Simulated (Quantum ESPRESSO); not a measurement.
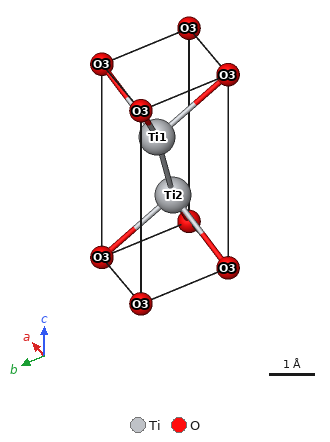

**Figure 1.** The structure as given in the input (ball-and-stick view of the cell of the calculation, seen at an oblique angle; atoms are numbered from 1 in the order of the input).

## Run report: Ti2O, relaxation of cell and atoms (part 1 of 4)

- system: Ti2O (P-3m1, 3 atoms in the cell)
- method: Kohn-Sham DFT of a periodic cell, PBEsol, GBRV 1.5 PBEsol, no spin polarisation (Quantum ESPRESSO 7.5)

The structure derives from an entry of the Crystallography Open Database.

What the program printed
```
This program is part of the open-source Quantum ESPRESSO suite
     for quantum simulation of materials; please cite
         "P. Giannozzi et al., J. Phys.:Condens. Matter 21 395502 (2009);
         "P. Giannozzi et al., J. Phys.:Condens. Matter 29 465901 (2017);
         "P. Giannozzi et al., J. Chem. Phys. 152 154105 (2020);
          URL
     in publications or presentations arising from this work. More details at

     Message from routine setup:
     using ibrav=0 with symmetry is DISCOURAGED, use correct ibrav instead

     K-points division:     npool     =       2
     Subspace diagonalization in iterative solution of the eigenvalue problem:
     a serial algorithm will be used

     G-vector sticks info
     --------------------
     sticks:   dense  smooth     PW     G-vecs:    dense   smooth      PW
     Sum         859     433    127                33351    11897    1985

     Using Slab Decomposition

     bravais-lattice index     =            0
     lattice parameter (alat)  =       5.5169  a.u.
     unit-cell volume          =     234.7534 (a.u.)^3
     number of atoms/cell      =            3
     number of atomic types    =            2
     number of electrons       =        30.00
     number of Kohn-Sham states=           22
     kinetic-energy cutoff     =      52.0000  Ry
     charge density cutoff     =     414.0000  Ry
     scf convergence threshold =      6.0E-10
     mixing beta               =       0.5000
     number of iterations used =            8  plain     mixing
     energy convergence thresh.=      1.0E-05
     force convergence thresh. =      4.0E-04
     press convergence thresh. =      3.0E-01
     Exchange-correlation= SLA  PW   PSX  PSC
                           (   1   4  10   8   0   0   0)
     nstep                     =           40

     celldm(1)=   5.516866  celldm(2)=   0.000000  celldm(3)=   0.000000
     celldm(4)=   0.000000  celldm(5)=   0.000000  celldm(6)=   0.000000

     crystal axes: (cart. coord. in units of alat)
               a(1) = (   1.000000   0.000000   0.000000 )
               a(2) = (  -0.500000   0.866025   0.000000 )
               a(3) = (   0.000000   0.000000   1.614373 )

     reciprocal axes: (cart. coord. in units 2 pi/alat)
               b(1) = (  1.000000  0.577350 -0.000000 )
               b(2) = (  0.000000  1.154701  0.000000 )
               b(3) = (  0.000000 -0.000000  0.619436 )

     PseudoPot. # 1 for Ti read from file:
     ti_pbesol_v1.4.uspp.F.UPF
     Pseudo is Ultrasoft + core correction, Zval = 12.0
     Generated by new atomic code, or converted to UPF format
     Using radial grid of  851 points,  6 beta functions with:
                l(1) =   0
                l(2) =   0
                l(3) =   1
                l(4) =   1
                l(5) =   2
                l(6) =   2
     Q(r) pseudized with  6 coefficients,  rinner =    1.000   1.000   1.000
                                                       1.000   1.000

     PseudoPot. # 2 for O  read from file:
     o_pbesol_v1.2.uspp.F.UPF
     Pseudo is Ultrasoft + core correction, Zval =  6.0
     Generated by new atomic code, or converted to UPF format
     Using radial grid of  737 points,  5 beta functions with:
                l(1) =   0
                l(2) =   0
                l(3) =   1
                l(4) =   1
                l(5) =   2
     Q(r) pseudized with  8 coefficients,  rinner =    0.900   0.900   0.900
                                                       0.900   0.900

     atomic species   valence    mass     pseudopotential
     Ti               12.00    47.86700     Ti( 1.00)
     O                 6.00    15.99900     O ( 1.00)

     12 Sym. Ops., with inversion, found

   Cartesian axes

     site n.     atom                  positions (alat units)
         1        Ti     tau(   1) = (  -0.0000000   0.5773503   1.1643825  )
         2        Ti     tau(   2) = (   0.5000000   0.2886751   0.4499903  )
         3        O      tau(   3) = (   0.0000000   0.0000000   0.0000000  )

     number of k points=    72  Fermi-Dirac smearing, width (Ry)=  0.0037
                       cart. coord. in units 2pi/alat
        k(    1) = (   0.0000000   0.0000000   0.0000000), wk =   0.0033333
        k(    2) = (   0.0000000   0.0000000   0.1032393), wk =   0.0066667
        k(    3) = (   0.0000000   0.0000000   0.2064785), wk =   0.0066667
        k(    4) = (   0.0000000   0.0000000  -0.3097178), wk =   0.0033333
        k(    5) = (   0.0000000   0.1154701   0.0000000), wk =   0.0200000
        k(    6) = (   0.0000000   0.1154701   0.1032393), wk =   0.0200000
        k(    7) = (   0.0000000   0.1154701   0.2064785), wk =   0.0200000
        k(    8) = (   0.0000000   0.1154701  -0.3097178), wk =   0.0200000
        k(    9) = (   0.0000000   0.2309401   0.0000000), wk =   0.0200000
        k(   10) = (   0.0000000   0.2309401   0.1032393), wk =   0.0200000
        k(   11) = (   0.0000000   0.2309401   0.2064785), wk =   0.0200000
        k(   12) = (   0.0000000   0.2309401  -0.3097178), wk =   0.0200000
        k(   13) = (   0.0000000   0.3464102   0.0000000), wk =   0.0200000
        k(   14) = (   0.0000000   0.3464102   0.1032393), wk =   0.0200000
        k(   15) = (   0.0000000   0.3464102   0.2064785), wk =   0.0200000
        k(   16) = (   0.0000000   0.3464102  -0.3097178), wk =   0.0200000
        k(   17) = (   0.0000000   0.4618802   0.0000000), wk =   0.0200000
        k(   18) = (   0.0000000   0.4618802   0.1032393), wk =   0.0200000
        k(   19) = (   0.0000000   0.4618802   0.2064785), wk =   0.0200000
        k(   20) = (   0.0000000   0.4618802  -0.3097178), wk =   0.0200000
        k(   21) = (   0.0000000  -0.5773503   0.0000000), wk =   0.0100000
        k(   22) = (   0.0000000  -0.5773503   0.1032393), wk =   0.0200000
        k(   23) = (   0.0000000  -0.5773503   0.2064785), wk =   0.0200000
        k(   24) = (   0.0000000  -0.5773503  -0.3097178), wk =   0.0100000
        k(   25) = (   0.1000000   0.1732051   0.0000000), wk =   0.0200000
        k(   26) = (   0.1000000   0.1732051   0.1032393), wk =   0.0400000
        k(   27) = (   0.1000000   0.1732051   0.2064785), wk =   0.0400000
        k(   28) = (   0.1000000   0.1732051  -0.3097178), wk =   0.0200000
        k(   29) = (   0.1000000   0.2886751   0.0000000), wk =   0.0400000
        k(   30) = (   0.1000000   0.2886751   0.1032393), wk =   0.0400000
        k(   31) = (   0.1000000   0.2886751   0.2064785), wk =   0.0400000
        k(   32) = (   0.1000000   0.2886751  -0.3097178), wk =   0.0400000
        k(   33) = (   0.1000000   0.4041452   0.0000000), wk =   0.0400000
        k(   34) = (   0.1000000   0.4041452   0.1032393), wk =   0.0400000
        k(   35) = (   0.1000000   0.4041452   0.2064785), wk =   0.0400000
        k(   36) = (   0.1000000   0.4041452  -0.3097178), wk =   0.0400000
        k(   37) = (   0.1000000   0.5196152   0.0000000), wk =   0.0400000
        k(   38) = (   0.1000000   0.5196152   0.1032393), wk =   0.0400000
        k(   39) = (   0.1000000   0.5196152   0.2064785), wk =   0.0400000
        k(   40) = (   0.1000000   0.5196152  -0.3097178), wk =   0.0400000
        k(   41) = (   0.2000000   0.3464102   0.0000000), wk =   0.0200000
        k(   42) = (   0.2000000   0.3464102   0.1032393), wk =   0.0400000
        k(   43) = (   0.2000000   0.3464102   0.2064785), wk =   0.0400000
        k(   44) = (   0.2000000   0.3464102  -0.3097178), wk =   0.0200000
        k(   45) = (   0.2000000   0.4618802   0.0000000), wk =   0.0400000
        k(   46) = (   0.2000000   0.4618802   0.1032393), wk =   0.0400000
        k(   47) = (   0.2000000   0.4618802   0.2064785), wk =   0.0400000
        k(   48) = (   0.2000000   0.4618802  -0.3097178), wk =   0.0400000
        k(   49) = (   0.2000000   0.5773503   0.0000000), wk =   0.0200000
        k(   50) = (   0.2000000   0.5773503   0.1032393), wk =   0.0400000
        k(   51) = (   0.2000000   0.5773503   0.2064785), wk =   0.0400000
        k(   52) = (   0.2000000   0.5773503  -0.3097178), wk =   0.0200000
        k(   53) = (   0.3000000   0.5196152   0.0000000), wk =   0.0200000
        k(   54) = (   0.3000000   0.5196152   0.1032393), wk =   0.0400000
        k(   55) = (   0.3000000   0.5196152   0.2064785), wk =   0.0400000
        k(   56) = (   0.3000000   0.5196152  -0.3097178), wk =   0.0200000
        k(   57) = (   0.0000000   0.1154701  -0.1032393), wk =   0.0200000
        k(   58) = (   0.0000000   0.1154701  -0.2064785), wk =   0.0200000
        k(   59) = (   0.0000000   0.2309401  -0.1032393), wk =   0.0200000
        k(   60) = (   0.0000000   0.2309401  -0.2064785), wk =   0.0200000
        k(   61) = (   0.0000000   0.3464102  -0.1032393), wk =   0.0200000
        k(   62) = (   0.0000000   0.3464102  -0.2064785), wk =   0.0200000
        k(   63) = (   0.0000000   0.4618802  -0.1032393), wk =   0.0200000
        k(   64) = (   0.0000000   0.4618802  -0.2064785), wk =   0.0200000
        k(   65) = (  -0.1000000   0.2886751  -0.1032393), wk =   0.0400000
        k(   66) = (  -0.1000000   0.2886751  -0.2064785), wk =   0.0400000
        k(   67) = (  -0.1000000   0.4041452  -0.1032393), wk =   0.0400000
        k(   68) = (  -0.1000000   0.4041452  -0.2064785), wk =   0.0400000
        k(   69) = (  -0.1000000   0.5196152  -0.1032393), wk =   0.0400000
        k(   70) = (  -0.1000000   0.5196152  -0.2064785), wk =   0.0400000
        k(   71) = (  -0.2000000   0.4618802  -0.1032393), wk =   0.0400000
        k(   72) = (  -0.2000000   0.4618802  -0.2064785), wk =   0.0400000

     Dense  grid:    33351 G-vectors     FFT dimensions: (  36,  36,  60)

     Smooth grid:    11897 G-vectors     FFT dimensions: (  25,  25,  45)

     Check: negative core charge=   -0.000006

     Initial potential from superposition of free atoms

     starting charge      27.9999, renormalised to      30.0000

     negative rho (up, down):  1.841E-03 0.000E+00
     Starting wfcs are   24 randomized atomic wfcs

     Self-consistent Calculation

     iteration #  1     ecut=    52.00 Ry     beta= 0.50
     Davidson diagonalization with overlap
     ethr =  1.00E-02,  avg # of iterations =  2.8

     negative rho (up, down):  1.838E-03 0.000E+00

     total energy              =    -270.51470384 Ry
     estimated scf accuracy    <       1.01158952 Ry

     iteration #  2     ecut=    52.00 Ry     beta= 0.50
     Davidson diagonalization with overlap
     ethr =  3.37E-03,  avg # of iterations =  2.8

     negative rho (up, down):  1.616E-03 0.000E+00

     total energy              =    -270.74249617 Ry
     estimated scf accuracy    <       0.14281302 Ry

     iteration #  3     ecut=    52.00 Ry     beta= 0.50
     Davidson diagonalization with overlap
     ethr =  4.76E-04,  avg # of iterations =  2.0

     negative rho (up, down):  1.470E-03 0.000E+00

     total energy              =    -270.77947322 Ry
     estimated scf accuracy    <       0.03963267 Ry

     iteration #  4     ecut=    52.00 Ry     beta= 0.50
     Davidson diagonalization with overlap
     ethr =  1.32E-04,  avg # of iterations =  2.0

     negative rho (up, down):  1.347E-03 0.000E+00

     total energy              =    -270.78700176 Ry
     estimated scf accuracy    <       0.00090530 Ry

     iteration #  5     ecut=    52.00 Ry     beta= 0.50
     Davidson diagonalization with overlap
     ethr =  3.02E-06,  avg # of iterations =  2.8

     negative rho (up, down):  1.248E-03 0.000E+00

     total energy              =    -270.78709641 Ry
     estimated scf accuracy    <       0.00014657 Ry

     iteration #  6     ecut=    52.00 Ry     beta= 0.50
     Davidson diagonalization with overlap
     ethr =  4.89E-07,  avg # of iterations =  2.3

     negative rho (up, down):  1.235E-03 0.000E+00

     total energy              =    -270.78710861 Ry
     estimated scf accuracy    <       0.00001354 Ry

     iteration #  7     ecut=    52.00 Ry     beta= 0.50
     Davidson diagonalization with overlap
     ethr =  4.51E-08,  avg # of iterations =  2.5

     negative rho (up, down):  1.235E-03 0.000E+00

     total energy              =    -270.78711229 Ry
     estimated scf accuracy    <       0.00000453 Ry

     iteration #  8     ecut=    52.00 Ry     beta= 0.50
     Davidson diagonalization with overlap
     ethr =  1.51E-08,  avg # of iterations =  2.0

     negative rho (up, down):  1.234E-03 0.000E+00

     total energy              =    -270.78711318 Ry
     estimated scf accuracy    <       0.00000004 Ry

     iteration #  9     ecut=    52.00 Ry     beta= 0.50
     Davidson diagonalization with overlap
     ethr =  1.24E-10,  avg # of iterations =  3.9

     negative rho (up, down):  1.234E-03 0.000E+00

     total energy              =    -270.78711318 Ry
     estimated scf accuracy    <       0.00000003 Ry

     iteration # 10     ecut=    52.00 Ry     beta= 0.50
     Davidson diagonalization with overlap
     ethr =  1.09E-10,  avg # of iterations =  2.0

     negative rho (up, down):  1.234E-03 0.000E+00

     End of self-consistent calculation

          k = 0.0000 0.0000 0.0000 (  1473 PWs)   bands (ev):

   -40.8895 -40.7036 -17.7415 -16.9475 -16.9475 -16.8348 -16.8203 -16.8203
    -4.9494   8.3621  10.2335  10.2335  12.2878  15.5831  16.3698  16.4569
    16.4569  16.9504  16.9504  17.3675  17.3675  20.2037

          k = 0.0000 0.0000 0.1032 (  1491 PWs)   bands (ev):

   -40.8823 -40.7111 -17.6893 -16.9444 -16.9444 -16.8942 -16.8235 -16.8235
    -4.9294   8.2256  10.2090  10.2090  12.6136  15.2829  16.4089  16.4089
    16.7102  16.9572  16.9572  17.6603  17.6603  19.9380

          k = 0.0000 0.0000 0.2065 (  1496 PWs)   bands (ev):

   -40.8655 -40.7284 -17.5509 -17.0470 -16.9374 -16.9374 -16.8304 -16.8304
    -4.8893   7.9859  10.1616  10.1616  13.3655  14.8244  16.1928  16.1928
    17.1953  17.4707  17.4707  18.0251  18.0251  19.2519

          k = 0.0000 0.0000-0.3097 (  1520 PWs)   bands (ev):

   -40.8552 -40.7389 -17.4305 -17.1746 -16.9336 -16.9336 -16.8342 -16.8342
    -4.8692   7.8782  10.1386  10.1386  13.9793  14.4199  16.0961  16.0961
    17.4401  17.9965  17.9965  18.3577  18.3577  18.4802

          k = 0.0000 0.1155 0.0000 (  1479 PWs)   bands (ev):

   -40.8774 -40.6995 -17.7100 -17.0178 -16.9667 -16.8805 -16.8268 -16.8250
    -4.8935   8.4673   9.8111  10.1881  12.6382  15.0894  16.3071  16.5162
    16.7520  16.9600  17.1270  17.5528  17.7070  19.6893

          k = 0.0000 0.1155 0.1032 (  1485 PWs)   bands (ev):

   -40.8705 -40.7067 -17.6618 -17.0205 -16.9654 -16.9192 -16.8397 -16.8263
    -4.8767   8.3437   9.8456  10.1407  12.9145  14.9357  16.2454  16.5455
    16.6946  17.1490  17.4489  17.6297  17.8496  19.6277

          k = 0.0000 0.1155 0.2065 (  1498 PWs)   bands (ev):

   -40.8544 -40.7232 -17.5350 -17.1083 -16.9564 -16.9430 -16.8667 -16.8354
    -4.8449   8.1322   9.8799  10.1029  13.5341  14.6431  15.9336  16.4041
    17.1930  17.3997  17.9061  18.0172  18.0969  18.8204

          k = 0.0000 0.1155-0.3097 (  1502 PWs)   bands (ev):

   -40.8446 -40.7332 -17.4233 -17.2184 -16.9476 -16.9370 -16.8799 -16.8443
    -4.8298   8.0416   9.8754  10.1109  14.1486  14.2330  15.8355  16.2762
    17.4712  17.7294  17.8192  17.9165  18.2472  18.9347

          k = 0.0000 0.2309 0.0000 (  1495 PWs)   bands (ev):

   -40.8447 -40.6899 -17.6241 -17.1771 -17.0265 -17.0139 -16.8406 -16.8400
    -4.7536   8.7056   9.0337  10.0609  13.2295  14.5783  15.7461  16.6681
    17.0882  17.3781  17.5991  18.2414  18.2647  19.1925

          k = 0.0000 0.2309 0.1032 (  1486 PWs)   bands (ev):

   -40.8386 -40.6961 -17.5870 -17.1634 -17.0745 -17.0113 -16.8471 -16.8427
    -4.7414   8.6060   9.0623  10.0134  13.4890  14.4753  15.7039  16.9089
    17.1223  17.6999  17.7222  18.0873  18.2559  19.2540

          k = 0.0000 0.2309 0.2065 (  1492 PWs)   bands (ev):

   -40.8247 -40.7104 -17.4980 -17.2415 -17.0528 -16.9972 -16.8854 -16.8570
    -4.7277   8.4639   9.1680   9.9997  13.8942  14.3727  15.5061  16.8875
    17.3171  17.5849  18.0088  18.0449  18.4075  18.8213

          k = 0.0000 0.2309-0.3097 (  1496 PWs)   bands (ev):

   -40.8162 -40.7191 -17.4188 -17.3335 -16.9935 -16.9836 -16.9338 -16.8710
    -4.7263   8.4295   9.2284  10.0326  13.9197  14.5982  15.3192  16.7094
    17.0889  17.5871  17.6527  18.0032  18.3698  19.5150

          k = 0.0000 0.3464 0.0000 (  1481 PWs)   bands (ev):

   -40.8010 -40.6811 -17.5132 -17.3676 -17.1779 -17.0684 -16.8880 -16.8619
    -4.5932   8.3279   8.9263   9.8921  13.4603  14.4705  15.4180  17.0254
    17.2512  18.0460  18.0628  18.7323  18.7639  19.6142

          k = 0.0000 0.3464 0.1032 (  1489 PWs)   bands (ev):

   -40.7962 -40.6859 -17.5083 -17.3167 -17.2416 -17.0631 -16.8817 -16.8674
    -4.5835   8.2923   8.8759   9.8651  13.6288  14.4695  15.4745  17.3228
    17.4357  17.8537  18.3017  18.8373  18.9193  19.0392

          k = 0.0000 0.3464 0.2065 (  1491 PWs)   bands (ev):

   -40.7854 -40.6968 -17.4940 -17.3932 -17.1582 -17.0438 -16.9026 -16.8872
    -4.5851   8.3556   8.8284   9.8821  14.0629  14.3164  15.3483  17.0943
    17.2743  17.8117  18.3221  18.4957  18.6647  19.4067

          k = 0.0000 0.3464-0.3097 (  1488 PWs)   bands (ev):

   -40.7790 -40.7034 -17.4865 -17.4501 -17.0663 -17.0272 -16.9430 -16.9043
    -4.5964   8.4734   8.8132   9.9268  13.9682  14.7553  15.0831  16.4500
    16.9234  17.9308  17.9941  18.4895  18.6598  20.0176

          k = 0.0000 0.4619 0.0000 (  1497 PWs)   bands (ev):

   -40.7603 -40.6790 -17.5222 -17.4528 -17.2280 -17.1106 -16.9618 -16.8812
    -4.4735   7.8697   9.0286   9.7504  13.2674  14.5880  15.4661  17.2653
    17.4716  18.7269  18.7360  18.9870  19.0914  19.4686

          k = 0.0000 0.4619 0.1032 (  1504 PWs)   bands (ev):

   -40.7570 -40.6822 -17.5520 -17.4259 -17.2465 -17.1024 -16.9398 -16.8896
    -4.4682   7.8264   8.9989   9.7513  13.4100  14.6731  15.4873  17.1798
    17.5468  18.7028  18.8633  19.0448  19.2674  19.3292

          k = 0.0000 0.4619 0.2065 (  1483 PWs)   bands (ev):

   -40.7498 -40.6895 -17.5717 -17.5077 -17.1449 -17.0793 -16.9359 -16.9135
    -4.4760   7.8493   8.9792   9.7935  13.8920  14.6271  15.3288  16.5798
    17.1940  18.6570  18.8186  18.8658  19.3187  19.8878

          k = 0.0000 0.4619-0.3097 (  1480 PWs)   bands (ev):

   -40.7455 -40.6938 -17.5880 -17.5467 -17.0619 -17.0589 -16.9630 -16.9314
    -4.4891   7.9165   8.9897   9.8357  14.2940  14.5503  15.2550  15.8744
    16.8613  18.6542  18.7361  18.9831  19.0320  20.3522

          k = 0.0000-0.5774 0.0000 (  1488 PWs)   bands (ev):

   -40.7415 -40.6813 -17.5808 -17.4606 -17.1895 -17.1263 -17.0156 -16.8888
    -4.4302   7.7121   9.0517   9.6957  13.1518  14.6229  15.5474  17.2585
    17.6965  18.9998  19.0915  19.1561  19.2892  19.3369

          k = 0.0000-0.5774 0.1032 (  1494 PWs)   bands (ev):

   -40.7392 -40.6836 -17.6097 -17.4747 -17.1677 -17.1158 -16.9917 -16.8997
    -4.4345   7.7117   9.0451   9.7212  13.3464  14.6752  15.4525  16.9021
    17.4181  18.9206  19.0264  19.2328  19.5060  19.6976

          k = 0.0000-0.5774 0.2065 (  1492 PWs)   bands (ev):

   -40.7339 -40.6889 -17.6346 -17.5409 -17.0916 -17.0910 -16.9714 -16.9254
    -4.4432   7.7101   9.0344   9.7732  13.8652  14.7496  15.2939  16.1556
    16.9962  18.9356  19.0942  19.1656  19.5408  20.2471

          k = 0.0000-0.5774-0.3097 (  1480 PWs)   bands (ev):

   -40.7307 -40.6921 -17.6221 -17.5964 -17.0751 -17.0334 -16.9840 -16.9418
    -4.4475   7.7090   9.0302   9.7999  14.3846  14.5879  15.3799  15.5821
    16.8214  18.9825  19.1089  19.2752  19.3060  20.4716

          k = 0.1000 0.1732 0.0000 (  1491 PWs)   bands (ev):

   -40.8550 -40.6927 -17.6511 -17.1127 -17.0486 -16.9393 -16.8493 -16.8307
    -4.7959   8.6395   9.2611  10.0821  13.0893  14.6699  15.8679  16.7369
    16.9282  17.1896  17.5388  17.9888  18.1249  19.2675

          k = 0.1000 0.1732 0.1032 (  1485 PWs)   bands (ev):

   -40.8487 -40.6992 -17.6135 -17.1305 -17.0383 -16.9533 -16.8543 -16.8457
    -4.7865   8.5416   9.3293  10.0608  13.2592  14.6337  15.9232  16.6285
    16.8379  17.1883  17.7066  18.1168  18.2784  19.0477
```

Timing: the PBEsol cell relaxation behind this (3 atoms in its input) took 77 s (wall time) on 2 MPI ranks of Intel Xeon 6975P-C (Granite Rapids). Launch command: `OMP_NUM_THREADS=1 mpirun -n 2 pw.x -nk 2 -in pw.in > pw.out`. The host was shared with other jobs, which can slow a run.
